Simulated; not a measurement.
MgAl$_{14}$N$_{16}$: nudged elastic band (part 1 of 3)

The run: nudged elastic band of MgAl$_{14}$N$_{16}$ (defect cell, 31 atoms in the cell). Method and program: DFT PBE, scalar-relativistic, plane waves, PAW, no spin polarisation.

The structure derives from a Materials Project entry. It belongs to a series of runs on one base structure; here: climbing-image band for the jump of Mg by 3.07 A.

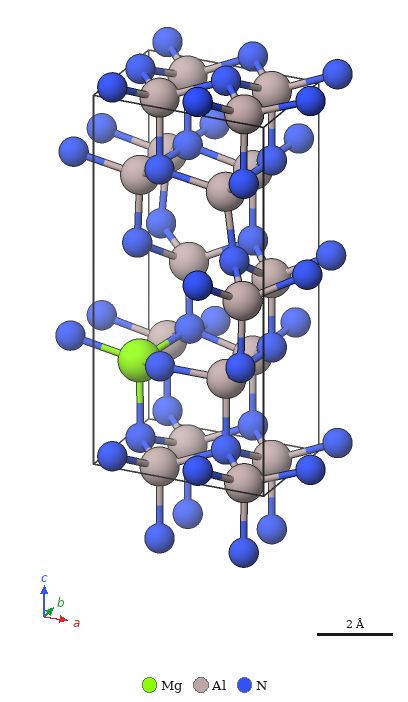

The starting structure (ball-and-stick view of the cell of the calculation, seen slightly off an axis; bonded neighbours outside the cell are drawn too). An atom can appear more than once, as a periodic image.

Input file:
```yaml
crystal:
  lattice:
    - [6.2604168406, 0.0, 0.0]
    - [-3.1302084203, -5.4216800222, 0.0]
    - [0.0, 0.0, -10.0360866433]
  atoms:
    - { symbol: Mg, position: [0.1614374334, 0.3385625666, 0.2536372999] }
    - { symbol: Al, position: [0.1656248882, 0.3343751118, 0.7575603813] }
    - { symbol: Al, position: [0.6731643507, 0.3343384382, 0.2489828177] }
    - { symbol: Al, position: [0.6695042188, 0.3346857486, 0.7557469719] }
    - { symbol: Al, position: [0.1656615618, 0.8268356493, 0.2489828177] }
    - { symbol: Al, position: [0.1653142514, 0.8304957812, 0.7557469719] }
    - { symbol: Al, position: [0.6639989994, 0.8360010006, 0.2496660069] }
    - { symbol: Al, position: [0.6673541687, 0.8326458313, 0.7531083213] }
    - { symbol: Al, position: [0.83364248, 0.1628056755, 0.0010991075] }
    - { symbol: Al, position: [0.8248608023, 0.1572051147, 0.4953948991] }
    - { symbol: Al, position: [0.3355472795, 0.1644527205, 0.0025837208] }
    - { symbol: Al, position: [0.8326375845, 0.6673624155, 0.0023204824] }
    - { symbol: Al, position: [0.828632252, 0.671367748, 0.4938854536] }
    - { symbol: Al, position: [0.3371943245, 0.66635752, 0.0010991075] }
    - { symbol: Al, position: [0.3427948853, 0.6751391977, 0.4953948991] }
    - { symbol: "N", position: [0.1686859705, 0.3313140295, 0.045722289] }
    - { symbol: "N", position: [0.1408753096, 0.3591246904, 0.5689390836] }
    - { symbol: "N", position: [0.6710655018, 0.3337561071, 0.0570133549] }
    - { symbol: "N", position: [0.7121408341, 0.3581270065, 0.5685734495] }
    - { symbol: "N", position: [0.1662438929, 0.8289344982, 0.0570133549] }
    - { symbol: "N", position: [0.1418729935, 0.7878591659, 0.5685734495] }
    - { symbol: "N", position: [0.6673066755, 0.8326933245, 0.0608619559] }
    - { symbol: "N", position: [0.6674692763, 0.8325307237, 0.5626261274] }
    - { symbol: "N", position: [0.8136930059, 0.1571149985, 0.3129949989] }
    - { symbol: "N", position: [0.8307313737, 0.1628989638, 0.8124387878] }
    - { symbol: "N", position: [0.3400004137, 0.1599995863, 0.2752299035] }
    - { symbol: "N", position: [0.3345707732, 0.1654292268, 0.8078012696] }
    - { symbol: "N", position: [0.8322552018, 0.6677447982, 0.3070457842] }
    - { symbol: "N", position: [0.8323999262, 0.6676000738, 0.814140259] }
    - { symbol: "N", position: [0.3428850015, 0.6863069941, 0.3129949989] }
    - { symbol: "N", position: [0.3371010362, 0.6692686263, 0.8124387878] }
basis:
  ecutwfc: 420
  xc_grid: 2
kpoints:
  mp_grid: { grid: [2, 2, 2], shift: [0.0, 0.0, 0.0] }
hamiltonian:
  xc: pbe
scf:
  occupations: { method: gaussian, width: 0.02 }
output:
  forces: true
neb:
  images: 5
  f_tol: 0.05
  max_iterations: 70
  order_check: false
  final_atoms:
    - { symbol: Mg, position: [0.3300108206, 0.1699891794, 0.499165715] }
    - { symbol: Al, position: [0.1660159103, 0.3339840897, 0.7520838751] }
    - { symbol: Al, position: [0.6733176891, 0.3436084427, 0.2415311195] }
    - { symbol: Al, position: [0.6690097507, 0.3354211705, 0.7523037884] }
    - { symbol: Al, position: [0.1563915573, 0.8266823109, 0.2415311195] }
    - { symbol: Al, position: [0.1645788295, 0.8309902493, 0.7523037884] }
    - { symbol: Al, position: [0.671027625, 0.828972375, 0.2451791843] }
    - { symbol: Al, position: [0.6675511852, 0.8324488148, 0.7519690762] }
    - { symbol: Al, position: [0.8352021615, 0.1636063619, 0.00042879] }
    - { symbol: Al, position: [0.8287053179, 0.1680994948, 0.5067732893] }
    - { symbol: Al, position: [0.3379364734, 0.1620635266, 0.0018107173] }
    - { symbol: Al, position: [0.8345811748, 0.6654188252, -0.0034478324] }
    - { symbol: Al, position: [0.8325605328, 0.6674394672, 0.5034450591] }
    - { symbol: Al, position: [0.3363936381, 0.6647978385, 0.00042879] }
    - { symbol: Al, position: [0.3319005052, 0.6712946821, 0.5067732893] }
    - { symbol: "N", position: [0.170871699, 0.329128301, 0.0413286415] }
    - { symbol: "N", position: [0.1557578981, 0.3442421019, 0.5632135354] }
    - { symbol: "N", position: [0.6735988596, 0.3346490186, 0.0552018591] }
    - { symbol: "N", position: [0.6818314694, 0.345164361, 0.5667415836] }
    - { symbol: "N", position: [0.1653509814, 0.8264011404, 0.0552018591] }
    - { symbol: "N", position: [0.154835639, 0.8181685306, 0.5667415836] }
    - { symbol: "N", position: [0.6690521979, 0.8309478021, 0.0588742235] }
    - { symbol: "N", position: [0.6665888276, 0.8334111724, 0.5633236043] }
    - { symbol: "N", position: [0.7811581618, 0.1415564714, 0.3180881838] }
    - { symbol: "N", position: [0.8325720758, 0.1646488804, 0.8108868421] }
    - { symbol: "N", position: [0.3525910056, 0.1474089944, 0.2984431118] }
    - { symbol: "N", position: [0.3340644036, 0.1659355964, 0.8096732842] }
    - { symbol: "N", position: [0.8334279419, 0.6665720581, 0.3094685718] }
    - { symbol: "N", position: [0.832654353, 0.667345647, 0.811175434] }
    - { symbol: "N", position: [0.3584435286, 0.7188418382, 0.3180881838] }
    - { symbol: "N", position: [0.3353511196, 0.6674279242, 0.8108868421] }
```

Machine: 4 threads of Oxide Virtual Turin-like (Zen 5), 32 GiB of memory available, shared host.

Launch command:
```bash
dft run input.yaml --threads 4 --pin off --max-ram 10240MiB --backend cpu --events-out ev --progress --plain --runs-dir out
```

Log:
```
Warning: neb: disabling space-group detection — the band's intermediate images generally break the endpoint symmetry, so no spatial operation reduces the k-mesh or symmetrises the density, except that a semilocal band can use its path's symmetry ahead of convergence; time reversal is kept, so that k and −k are solved as one point where they differ and the mesh holds both, and exact exchange and, on two spinor components, a DFT+U term hold to it where the run has them: on two components no moment then forms, and a state that bears one, which a typed moment (crystal.atoms[].spin; refused beside efield: under a hybrid functional) reaches, can lie lower, under hf by electronvolts; crystal.symmetry.detect: false (a key that needs symmetry detection or time reversal refuses this as the deck is read) with time_reversal: false beside it drops time reversal too
Engine: dft, x86_64-unknown-linux-gnu
Pseudopotentials: kind: paw
Pseudopotential: Mg, paw, valence charge 10, recommended cutoff 420 eV (normal), Mg.paw
Pseudopotential: Al, paw, valence charge 3, recommended cutoff 420 eV (normal), Al.paw
Pseudopotential: N, paw, valence charge 5, recommended cutoff 420 eV (normal), N.paw
Functional definition: PBE
  parameter kappa = 0.804
  parameter beta = 0.06672455060314922
  exchange = pbe_x(kappa = kappa, mu = beta*pi^2/3)
  correlation = pbe_c(beta = beta)
parallel-image band execution: 4 concurrent image workers
NEB image 0
Crystal: 31 atoms, lattice volume = 340.645 Å³
Basis set: ecut = 420 eV, 6705 PW (Γ), exchange–correlation on 90×90×144 points (8 copies of the dense FFT grid, shifted against one another)
Bands: 97, of which v1, the nominal top of the filled ones, is band 66 counted from 1 (65 counted from 0)
Symmetry: 1 space group operations
k-points: 8
Non-local potential: Mg, projectors of the file, l = 0: 3, l = 1: 2, l = 2: 1
Non-local potential: Al, projectors of the file, l = 0: 2, l = 1: 2, l = 2: 1
Non-local potential: N, projectors of the file, l = 0: 2, l = 1: 2, l = 2: 1
PAW form: soft (Blöchl's): semilocal exchange-correlation on the pseudo side does not see the compensation charge
PAW one-centre angular grid: Mg, 110 points (default); XC on 64 Gauss nodes
PAW one-centre angular grid: Al, 110 points (default); XC on 64 Gauss nodes
PAW one-centre angular grid: N, 110 points (default); XC on 64 Gauss nodes
Initial density: superposition of atomic densities (neutral atoms: chi_scale 0, normalization atom), corrected by the library's trained network
Initial wavefunctions: pseudopotential atomic-orbital guess
Functional: x = pbe(κ = 0.804, μ = 0.2195149727645171), c = pbe(β = 0.06672455060314922)
SCF iter   1: F=—  HF=-15624.538840 eV  |F-HF|=—  |Δ(HF+E_count)|=         —  Δρ=1.03e-2  dr2=5.89e-1  ethr=1.77e-3  ⟨swp⟩=6.0  Hψ=3494  notcnv=0  defer=117
preconditioner: auto → Resta (q_TF=auto, 2.330 Å⁻¹)  ε∞=4.1  [insulator: Δε(μ)=0.211 eV  Ē_g=12.689 eV  σ=0.020 eV  W_gap=1.00  n_scr=72 (ndim 8)  ℏωp=22.4 eV  f_vac=0.001  D(μ)=0.00/eV (n_scr^D=0)  ε∞_Penn≈4.1]
SCF iter   2: F=—  HF=-15624.438636 eV  |F-HF|=—  |Δ(HF+E_count)|=   1.00e-1  Δρ=4.28e-3  dr2=1.39e-1  ethr=4.46e-4  ⟨swp⟩=1.8  Hψ=905  notcnv=0  defer=182
SCF iter   3: F=—  HF=-15624.405743 eV  |F-HF|=—  |Δ(HF+E_count)|=   3.29e-2  Δρ=1.27e-3  dr2=6.13e-3  ethr=1.05e-4  ⟨swp⟩=2.5  Hψ=897  notcnv=0  defer=198
SCF iter   4: F=—  HF=-15624.404519 eV  |F-HF|=—  |Δ(HF+E_count)|=   1.22e-3  Δρ=4.80e-4  dr2=1.40e-3  ethr=4.64e-6  ⟨swp⟩=2.0  Hψ=970  notcnv=0  defer=198
SCF iter   5: F=—  HF=-15624.404346 eV  |F-HF|=—  |Δ(HF+E_count)|=   1.73e-4  Δρ=1.27e-4  dr2=7.62e-5  ethr=1.06e-6  ⟨swp⟩=2.2  Hψ=850  notcnv=0  defer=198
SCF iter   6: F=—  HF=-15624.403876 eV  |F-HF|=—  |Δ(HF+E_count)|=   4.70e-4  Δρ=5.15e-5  dr2=7.77e-6  ethr=5.77e-8  ⟨swp⟩=2.2  Hψ=1220  notcnv=0  defer=198
SCF iter   7: F=—  HF=-15624.403878 eV  |F-HF|=—  |Δ(HF+E_count)|=   1.93e-6  Δρ=1.46e-5  dr2=8.34e-7  ethr=5.89e-9  ⟨swp⟩=2.0  Hψ=951  notcnv=0  defer=198
SCF iter   8: F=—  HF=-15624.403878 eV  |F-HF|=—  |Δ(HF+E_count)|=   4.09e-7  Δρ=4.99e-6  dr2=1.06e-7  ethr=7.58e-11  ⟨swp⟩=4.0  Hψ=2360  notcnv=0
SCF iter   9: F=-15624.403878 eV  HF=-15624.403878 eV  |F-HF|=9.86e-10  |Δ(HF+E_count)|=   1.72e-8  Δρ=1.20e-6  dr2=6.19e-9  ethr=7.58e-11  ⟨swp⟩=4.0  Hψ=1925  notcnv=0
SCF 1 converged in 9 iterations: F = -15624.403878 eV  dr2 = 6.19e-9
  greatest PAW one-centre occupation: 1.000 electrons in one spin orbital (limit 2), on the Mg atom at site 0 (counted from 0), in its partial waves of l = 1
NSCF: frozen V_eff on 8 k-points
NEB image 6
SCF iter   1: F=—  HF=-15624.687828 eV  |F-HF|=—  |Δ(HF+E_count)|=         —  Δρ=1.62e-2  dr2=2.12e0  ethr=1.77e-3  ⟨swp⟩=6.0  Hψ=3492  notcnv=0  defer=122
preconditioner: auto → Resta (q_TF=auto, 2.330 Å⁻¹)  ε∞=4.1  [insulator: Δε(μ)=0.261 eV  Ē_g=12.676 eV  σ=0.020 eV  W_gap=1.00  n_scr=72 (ndim 8)  ℏωp=22.4 eV  f_vac=0.000  D(μ)=0.00/eV (n_scr^D=0)  ε∞_Penn≈4.1]
SCF iter   2: F=—  HF=-15624.500046 eV  |F-HF|=—  |Δ(HF+E_count)|=   1.88e-1  Δρ=1.59e-2  dr2=1.74e0  ethr=1.60e-3  ⟨swp⟩=1.8  Hψ=902  notcnv=0  defer=143
preconditioner: auto → Kerker (q_TF=auto, 2.330 Å⁻¹)  [metal: Δε(μ)=0.002 eV  Ē_g=12.642 eV  σ=0.020 eV  W_gap=0.05  n_scr=72 (ndim 8)  ℏωp=22.4 eV  f_vac=0.000  D(μ)=33.50/eV (n_scr^D=414)]
SCF iter   3: F=—  HF=-15624.496848 eV  |F-HF|=—  |Δ(HF+E_count)|=   3.20e-3  Δρ=9.37e-3  dr2=8.51e-1  ethr=1.32e-3  ⟨swp⟩=1.0  Hψ=580  notcnv=0  defer=155
SCF iter   4: F=—  HF=-15624.453801 eV  |F-HF|=—  |Δ(HF+E_count)|=   4.30e-2  Δρ=7.49e-3  dr2=3.56e-1  ethr=6.44e-4  ⟨swp⟩=1.0  Hψ=658  notcnv=0  defer=190
SCF iter   5: F=—  HF=-15624.456358 eV  |F-HF|=—  |Δ(HF+E_count)|=   2.56e-3  Δρ=1.04e-2  dr2=5.29e-1  ethr=2.70e-4  ⟨swp⟩=1.0  Hψ=618  notcnv=0  defer=196
SCF iter   6: F=—  HF=-15624.440903 eV  |F-HF|=—  |Δ(HF+E_count)|=   1.55e-2  Δρ=5.48e-3  dr2=1.40e-1  ethr=2.70e-4  ⟨swp⟩=1.0  Hψ=662  notcnv=0  defer=196
SCF iter   7: F=—  HF=-15624.436123 eV  |F-HF|=—  |Δ(HF+E_count)|=   4.78e-3  Δρ=3.26e-3  dr2=7.02e-2  ethr=1.06e-4  ⟨swp⟩=1.5  Hψ=664  notcnv=0  defer=192
SCF iter   8: F=—  HF=-15624.435111 eV  |F-HF|=—  |Δ(HF+E_count)|=   1.01e-3  Δρ=2.24e-3  dr2=3.85e-2  ethr=5.32e-5  ⟨swp⟩=1.0  Hψ=626  notcnv=0  defer=192
SCF iter   9: F=—  HF=-15624.434588 eV  |F-HF|=—  |Δ(HF+E_count)|=   5.23e-4  Δρ=1.54e-3  dr2=1.69e-2  ethr=2.92e-5  ⟨swp⟩=1.0  Hψ=584  notcnv=0  defer=192
SCF iter  10: F=—  HF=-15624.434406 eV  |F-HF|=—  |Δ(HF+E_count)|=   1.82e-4  Δρ=9.20e-4  dr2=5.82e-3  ethr=1.28e-5  ⟨swp⟩=1.0  Hψ=584  notcnv=0  defer=192
SCF iter  11: F=—  HF=-15624.434306 eV  |F-HF|=—  |Δ(HF+E_count)|=   9.97e-5  Δρ=2.33e-4  dr2=2.66e-4  ethr=4.41e-6  ⟨swp⟩=1.0  Hψ=584  notcnv=0  defer=192
SCF iter  12: F=—  HF=-15624.434308 eV  |F-HF|=—  |Δ(HF+E_count)|=   1.83e-6  Δρ=7.21e-5  dr2=2.49e-5  ethr=2.02e-7  ⟨swp⟩=1.0  Hψ=584  notcnv=0  defer=192
SCF iter  13: F=—  HF=-15624.433846 eV  |F-HF|=—  |Δ(HF+E_count)|=   4.62e-4  Δρ=1.62e-5  dr2=1.98e-6  ethr=1.88e-8  ⟨swp⟩=2.1  Hψ=1046  notcnv=0  defer=192
SCF iter  14: F=—  HF=-15624.433846 eV  |F-HF|=—  |Δ(HF+E_count)|=   1.51e-7  Δρ=1.14e-5  dr2=6.42e-7  ethr=1.50e-9  ⟨swp⟩=2.0  Hψ=1006  notcnv=0  defer=192
SCF iter  15: F=—  HF=-15624.433846 eV  |F-HF|=—  |Δ(HF+E_count)|=   4.63e-8  Δρ=5.14e-6  dr2=1.13e-7  ethr=4.86e-10  ⟨swp⟩=1.0  Hψ=584  notcnv=0  defer=192
SCF iter  16: F=-15624.433846 eV  HF=-15624.433846 eV  |F-HF|=1.42e-8  |Δ(HF+E_count)|=  2.15e-10  Δρ=1.84e-6  dr2=1.79e-8  ethr=7.58e-11  ⟨swp⟩=3.0  Hψ=1836  notcnv=0
SCF 2 converged in 16 iterations: F = -15624.433846 eV  dr2 = 1.79e-8
[... from here on the iterations of each SCF are left out, up to the last one ...]
NSCF: frozen V_eff on 8 k-points
NEB end point (image 0): max|allowed force component| = 1.075e-2 eV/Å (the criterion of neb.relax_end_points is 1.000e-2)
NEB end point (image 6): max|allowed force component| = 7.926e-3 eV/Å (the criterion of neb.relax_end_points is 1.000e-2)
NEB image 1
preconditioner: auto → Resta (q_TF=auto, 2.330 Å⁻¹)  ε∞=4.1  [insulator: Δε(μ)=0.039 eV  Ē_g=12.684 eV  σ=0.020 eV  W_gap=0.80  n_scr=72 (ndim 8)  ℏωp=22.4 eV  f_vac=0.000  D(μ)=10.47/eV (n_scr^D=72)  ε∞_Penn≈4.1]
SCF 3 converged in 16 iterations: F = -15623.148249 eV  dr2 = 5.61e-8
NEB image 2
preconditioner: auto → Kerker (q_TF=auto, 2.330 Å⁻¹)  [metal: Δε(μ)=0.013 eV  Ē_g=12.657 eV  σ=0.020 eV  W_gap=0.34  n_scr=72 (ndim 8)  ℏωp=22.4 eV  f_vac=0.000  D(μ)=31.47/eV (n_scr^D=390)]
preconditioner: auto → Resta (q_TF=auto, 2.330 Å⁻¹)  ε∞=4.1  [insulator: Δε(μ)=0.023 eV  Ē_g=12.651 eV  σ=0.020 eV  W_gap=0.59  n_scr=72 (ndim 8)  ℏωp=22.4 eV  f_vac=0.000  D(μ)=27.60/eV (n_scr^D=312)  ε∞_Penn≈4.1]
SCF 4 converged in 13 iterations: F = -15619.975974 eV  dr2 = 3.15e-8
NEB image 3
preconditioner: auto → Resta (q_TF=auto, 2.330 Å⁻¹)  ε∞=4.1  [insulator: Δε(μ)=0.038 eV  Ē_g=12.628 eV  σ=0.020 eV  W_gap=0.82  n_scr=72 (ndim 8)  ℏωp=22.4 eV  f_vac=0.000  D(μ)=13.06/eV (n_scr^D=110)  ε∞_Penn≈4.1]
preconditioner: auto → Kerker (q_TF=auto, 2.330 Å⁻¹)  [metal: Δε(μ)=0.015 eV  Ē_g=12.619 eV  σ=0.020 eV  W_gap=0.38  n_scr=72 (ndim 8)  ℏωp=22.4 eV  f_vac=0.000  D(μ)=19.95/eV (n_scr^D=196)]
SCF 5 converged in 14 iterations: F = -15618.211304 eV  dr2 = 5.62e-8
NEB image 4
preconditioner: auto → Resta (q_TF=auto, 2.330 Å⁻¹)  ε∞=4.1  [insulator: Δε(μ)=0.027 eV  Ē_g=12.624 eV  σ=0.020 eV  W_gap=0.66  n_scr=72 (ndim 8)  ℏωp=22.4 eV  f_vac=0.000  D(μ)=18.16/eV (n_scr^D=158)  ε∞_Penn≈4.1]
SCF 6 converged in 12 iterations: F = -15620.222173 eV  dr2 = 7.42e-8
NEB image 5
preconditioner: auto → Kerker (q_TF=auto, 2.330 Å⁻¹)  [metal: Δε(μ)=0.011 eV  Ē_g=12.653 eV  σ=0.020 eV  W_gap=0.31  n_scr=72 (ndim 8)  ℏωp=22.4 eV  f_vac=0.000  D(μ)=30.53/eV (n_scr^D=378)]
preconditioner: auto → Resta (q_TF=auto, 2.330 Å⁻¹)  ε∞=4.1  [insulator: Δε(μ)=0.025 eV  Ē_g=12.647 eV  σ=0.020 eV  W_gap=0.62  n_scr=72 (ndim 8)  ℏωp=22.4 eV  f_vac=0.000  D(μ)=22.78/eV (n_scr^D=250)  ε∞_Penn≈4.1]
SCF 7 converged in 9 iterations: F = -15623.199790 eV  dr2 = 5.81e-8
NEB iter   1: max|band force component| = 1.746e1 eV/Å  barrier→ = 6.1926 eV  barrier← = 6.2225 eV  Δτ_max = 0.1015 Å  (89 SCF iters)
NEB image 1
Initial density: handed on by an earlier stage of this run
Initial wavefunctions: those handed on with the density
preconditioner: auto → Kerker (q_TF=auto, 2.330 Å⁻¹)  [metal: Δε(μ)=0.005 eV  Ē_g=12.670 eV  σ=0.020 eV  W_gap=0.13  n_scr=72 (ndim 8)  ℏωp=22.4 eV  f_vac=0.000  D(μ)=34.29/eV (n_scr^D=450)]
preconditioner: auto → Resta (q_TF=auto, 2.330 Å⁻¹)  ε∞=4.1  [insulator: Δε(μ)=0.099 eV  Ē_g=12.652 eV  σ=0.020 eV  W_gap=0.73  n_scr=72 (ndim 8)  ℏωp=22.4 eV  f_vac=0.000  D(μ)=23.96/eV (n_scr^D=262)  ε∞_Penn≈4.1]
SCF 8 converged in 9 iterations: F = -15623.759022 eV  dr2 = 7.00e-8
NEB image 2
preconditioner: auto → Kerker (q_TF=auto, 2.330 Å⁻¹)  [metal: Δε(μ)=0.015 eV  Ē_g=12.677 eV  σ=0.020 eV  W_gap=0.36  n_scr=72 (ndim 8)  ℏωp=22.4 eV  f_vac=0.000  D(μ)=33.74/eV (n_scr^D=438)]
preconditioner: auto → Resta (q_TF=auto, 2.330 Å⁻¹)  ε∞=4.1  [insulator: Δε(μ)=0.024 eV  Ē_g=12.659 eV  σ=0.020 eV  W_gap=0.61  n_scr=72 (ndim 8)  ℏωp=22.4 eV  f_vac=0.000  D(μ)=21.00/eV (n_scr^D=232)  ε∞_Penn≈4.1]
SCF 9 converged in 12 iterations: F = -15622.384729 eV  dr2 = 4.19e-8
NEB image 3
preconditioner: auto → Resta (q_TF=auto, 2.330 Å⁻¹)  ε∞=4.2  [insulator: Δε(μ)=0.035 eV  Ē_g=12.613 eV  σ=0.020 eV  W_gap=0.55  n_scr=72 (ndim 8)  ℏωp=22.4 eV  f_vac=0.000  D(μ)=22.75/eV (n_scr^D=244)  ε∞_Penn≈4.2]
SCF 10 converged in 15 iterations: F = -15621.444043 eV  dr2 = 8.98e-9
NEB image 4
preconditioner: auto → Resta (q_TF=auto, 2.330 Å⁻¹)  ε∞=4.2  [insulator: Δε(μ)=0.045 eV  Ē_g=12.619 eV  σ=0.020 eV  W_gap=0.89  n_scr=72 (ndim 8)  ℏωp=22.4 eV  f_vac=0.000  D(μ)=6.73/eV (n_scr^D=36)  ε∞_Penn≈4.2]
SCF 11 converged in 13 iterations: F = -15622.099868 eV  dr2 = 9.05e-8
NEB image 5
preconditioner: auto → Resta (q_TF=auto, 2.330 Å⁻¹)  ε∞=4.1  [insulator: Δε(μ)=0.122 eV  Ē_g=12.644 eV  σ=0.020 eV  W_gap=1.00  n_scr=72 (ndim 8)  ℏωp=22.4 eV  f_vac=0.000  D(μ)=0.00/eV (n_scr^D=0)  ε∞_Penn≈4.1]
preconditioner: auto → Kerker (q_TF=auto, 2.330 Å⁻¹)  [metal: Δε(μ)=0.014 eV  Ē_g=12.639 eV  σ=0.020 eV  W_gap=0.37  n_scr=72 (ndim 8)  ℏωp=22.4 eV  f_vac=0.000  D(μ)=16.98/eV (n_scr^D=146)]
SCF 12 converged in 14 iterations: F = -15623.717406 eV  dr2 = 1.97e-8
NEB iter   2: max|band force component| = 8.121e0 eV/Å  barrier→ = 2.9598 eV  barrier← = 2.9898 eV  Δτ_max = 0.1137 Å  (63 SCF iters)
[... from here on the SCF iterations and repeated set-up lines of each step are left out, up to the last step ...]
```

Cost: the PBE path search behind this (31 atoms in its input) took 4.8 min of wall time on 4 threads of virtual AMD Turin (Zen 5). The machine was shared with other jobs. The program was a development build.
